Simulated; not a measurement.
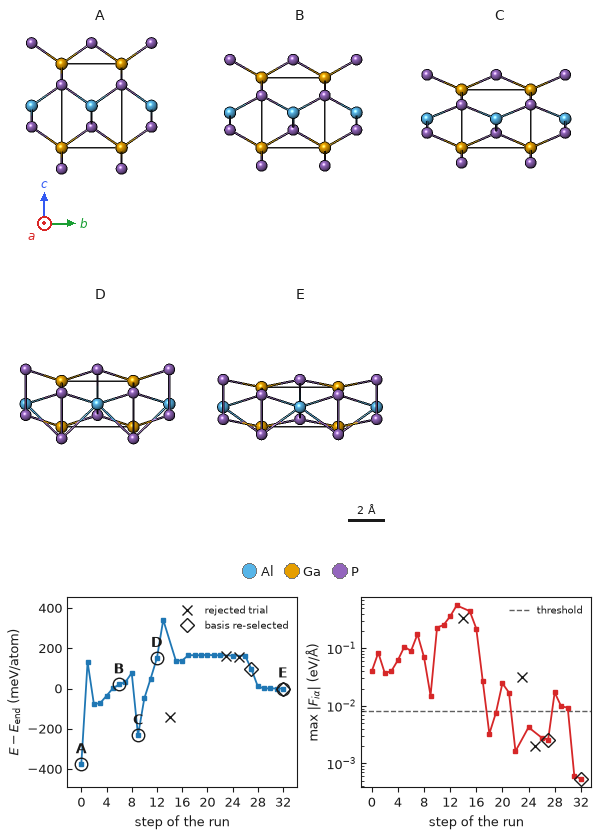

Frames of a relaxation of crystalline AlGaP2 (set up in P-4m2), marked on the history of the run. The picture is a ball-and-stick view of the cell of the calculation, seen along the a axis.

Case: relaxed at 90 GPa.

Theory: DFT PBEsol, scalar-relativistic, plane waves, PAW.

Input file:
```yaml
crystal:
  lattice:
    - [3.4014107705, 0.0, 0.0]
    - [0.0, 3.4014107705, 0.0]
    - [0.0, 0.0, 4.7637865661]
  atoms:
    - { symbol: Al, position: [0.5, 0.5, 0.5] }
    - { symbol: Ga, position: [0.0, 0.0, 0.0] }
    - { symbol: P, position: [0.0, 0.5, 0.24957068] }
    - { symbol: P, position: [0.5, 0.0, 0.75042932] }
basis:
  ecutwfc: 420
kpoints:
  mp_grid: { grid: [8, 8, 6] }
hamiltonian:
  xc: pbesol
scf:
  occupations: { method: gaussian, width: 0.02 }
output:
  forces: true
  stress: true
  eigenvalues: true
  write_density: true
  write_potential: true
  elf: true
  volumetric_format: npy
relax:
  adjacent_minimum: "off"
  f_tol: 0.008
  max_steps: 50
  cell: { stress_tol: 0.08, p_target: 90.0 }
```

Command:
```bash
dft run input.yaml --threads 1 --pin off --max-ram 2560MiB --backend cpu --events-out ev --progress --plain --runs-dir out
```

### What happens along the run?

After 27 accepted moves (32 points after the start) the energy has risen by 377 meV per atom. With the target pressure of 90 GPa, the enthalpy E + pV changes by −1376 meV per atom. Largest force component: 0.04 eV/Å at the start, 0.00054 eV/Å at the end. The pressure goes from 73.93 to 90.01 GPa. The line search rejected the trial steps at points 14, 23, 25 of the run, counted from 0. The SCF was repeated twice at an unchanged geometry on a basis and grid sized afresh for the cell, which shifted the energy by 67.1 meV per atom at most. The largest moves relative to the cell, 0.13 Å, are those of P3 and P4. P3 goes along −c. Ga and Al stay in place. The volume changes by −22.7 %, with a = b 3.401 → 4.356 Å (+28.1 %), c 4.764 → 2.247 Å (−52.8 %). Near-neighbour distances that change, for instance: Al1–Al1 4.764 → 2.247 Å, P3–P3 4.764 → 2.247 Å, Ga2–Ga2 4.764 → 2.247 Å, Al1–P3 3.955 → 2.675 Å. New near contacts form: Al1–P3 (3.96 → 2.68 Å), Al1–P4 (3.96 → 2.68 Å). Among the angles between lasting bonds that change: Ga2–P3–Ga2 110.1° → 157.7°, P3–Ga2–P3 110.1° → 157.7°, P3–Al1–P3 109.9° → 144.7°. The space group stays P-4m2 (No. 115). The run took 4.9 min on 1 thread of Arm Neoverse V2, with other jobs on the host, peak memory 0.45 GiB. Energy changes below include the shifts from bases selected anew. From step 0 to 6: P atoms move most (0.02 Å), volume −6.7 %, energy +397 meV per atom. From step 6 to 9: volume −1.5 %, energy −253 meV per atom. From step 9 to 12: volume −14.9 %, energy +385 meV per atom. From step 12 to 32: P atoms move most (0.14 Å), volume −1.2 %, energy −151 meV per atom.

```tsv
step	E − E(0), meV/atom	largest force component, eV/Å	pressure, GPa	volume, Å³/atom	note
0	0.00	0.0400	73.93	13.779	
1	508.95	0.0839	100.56	12.836	
2	299.36	0.0370	89.64	13.189	
3	304.46	0.0403	89.84	13.179	
4	340.60	0.0623	91.00	13.102	
5	377.68	0.1074	91.31	12.990	
6	397.01	0.0897	90.35	12.858	
7	408.78	0.1759	89.06	12.676	
8	454.11	0.0704	89.80	12.383	
9	143.73	0.0151	69.82	12.668	
10	327.99	0.2303	80.25	11.971	
11	425.81	0.2548	87.95	11.371	
12	528.25	0.3601	96.30	10.786	
13	717.96	0.5575	106.92	10.276	
15	515.38	0.4441	90.58	10.581	
16	516.05	0.2214	90.05	10.565	
17	542.65	0.0266	90.20	10.493	
18	542.27	0.0033	90.07	10.493	
19	542.48	0.0075	90.06	10.493	
20	544.26	0.0246	90.16	10.490	
22	541.91	0.0016	90.23	10.494	
23	538.02	0.0320	89.82	10.501	rejected
24	540.49	0.0043	90.11	10.496	
25	535.42	0.0020	89.73	10.505	rejected
26	539.17	0.0028	90.01	10.499	
27	472.07	0.0026	96.10	10.499	same geometry, new basis
29	377.13	0.0098	89.99	10.657	
30	377.54	0.0093	90.06	10.657	
31	376.87	0.0006	90.00	10.658	
32	376.77	0.0005	90.01	10.658	same geometry, new basis
```
